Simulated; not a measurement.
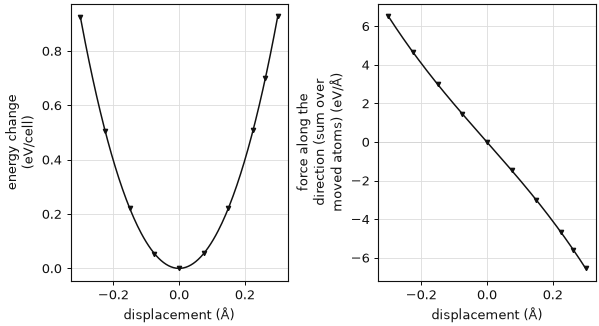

The figure shows the energy change and force along the direction (sum over moved atoms) against displacement for AlGa₃N₄, space group P-43m (No. 215).

The given structure:
```yaml
crystal:
  lattice:
    - [4.46534, 0.00000, 0.00000]
    - [0.00000, 4.46534, 0.00000]
    - [0.00000, 0.00000, 4.46534]
  atoms:
    - { symbol: Al, position: [0.00000, 0.00000, 0.00000] }
    - { symbol: Ga, position: [0.50000, 0.50000, 0.00000] }
    - { symbol: Ga, position: [0.50000, 0.00000, 0.50000] }
    - { symbol: Ga, position: [0.00000, 0.50000, 0.50000] }
    - { symbol: N, position: [0.75535, 0.75535, 0.24465] }
    - { symbol: N, position: [0.75535, 0.24465, 0.75535] }
    - { symbol: N, position: [0.24465, 0.75535, 0.75535] }
    - { symbol: N, position: [0.24465, 0.24465, 0.24465] }
```

Calculation: one atom of a crystal moved along a line, all else fixed, by plane-wave density functional theory with PAW datasets, free energies less that of the undisturbed cell; scalar-relativistic. Level: r2SCAN, no spin polarisation.

wave cutoff 500 eV; k mesh 6×6×6; occupations Gaussian; smearing width 0.05 eV; k shift (0, 0, 0) (mesh steps); start relaxed; moved atom 5; direction (0, 0.7071, −0.7071) (Cartesian unit vector).

### Is the given structure stable along this path?

Yes: the energy rises on both sides of the starting structure, which is therefore a minimum along this path.

### Read off the course of the force along the direction (sum over moved atoms).

It falls from 6.5 eV/Å at displacement −0.3000 Å to −6.5 eV/Å at 0.3000 Å, and changes sign near 0.000 Å.

### What does the calculation give for the harmonic force constant k (E = k x²/2 near the start)?

19.4 eV/Å².

Timing: 10 of the runs behind this (r2SCAN single point; inputs of 8 atoms) needed 9 to 31 s of wall time each (median 24 s), on 2 threads of Arm Neoverse V2. Launch command: `dft run input.yaml --threads 2 --pin off --max-ram 5120MiB --backend cpu --events-out ev --progress --plain --runs-dir out`. The hosts were shared, and the program was a development build.
